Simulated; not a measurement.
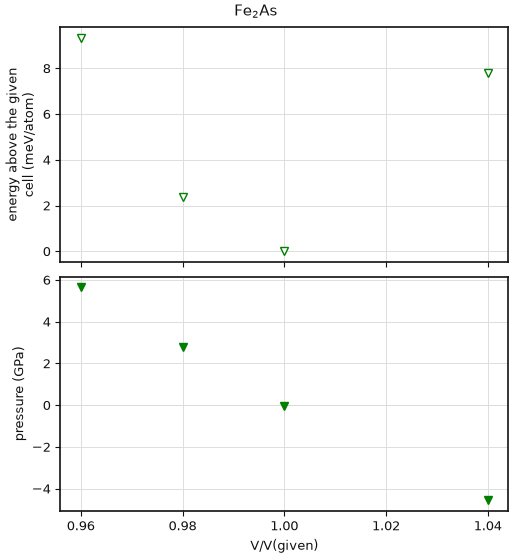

The plot gives the computed energy above the given cell and pressure against V/V(given) for Fe₂As, space group P4/nmm (No. 129).

The given structure:
```xyz
6
Lattice="3.7214 0.0000 0.0000 0.0000 3.7214 0.0000 0.0000 0.0000 5.7993" Properties=species:S:1:pos:R:3 pbc="T T T"
Fe    0.0000    0.0000    0.0000
Fe    1.8607    1.8607    0.0000
Fe    0.0000    1.8607    1.8192
Fe    1.8607    0.0000    3.9801
As    0.0000    1.8607    4.2796
As    1.8607    0.0000    1.5197
```

Calculation: plane-wave density functional theory, PAW datasets, Gaussian smearing 0.05 eV: equation of state, the given zero-pressure cell scaled in volume with shape and atoms relaxed (as far as symmetry leaves them free). Level: RPBE, collinear spin. The state reached is ferromagnetic.

- exact exchange fraction: 0
- fraction rule: fixed
- exchange screening: 0 1/Å
- wave cutoff: 420 eV
- k mesh: 6×6×4

V(given) is 13.39 Å³/atom.

The point at V/V(given) 1.02 is left out of the plot. What does the calculation give there?

```
V/V(given)  energy above the given cell (meV/atom)  pressure (GPa)
      1.02                                    2.07           -2.43
```

Time and hardware: 5 of the runs behind this (RPBE fixed-volume relaxation; inputs of 6 atoms) took 21 to 35 s of wall time each (median 29 s), on 4 threads of Arm Neoverse V2. Launch command: `dft run input.yaml --threads 4 --pin off --max-ram 8192MiB --backend cpu --events-out ev --progress --plain --runs-dir out`. The hosts were shared, and the program was a development build.
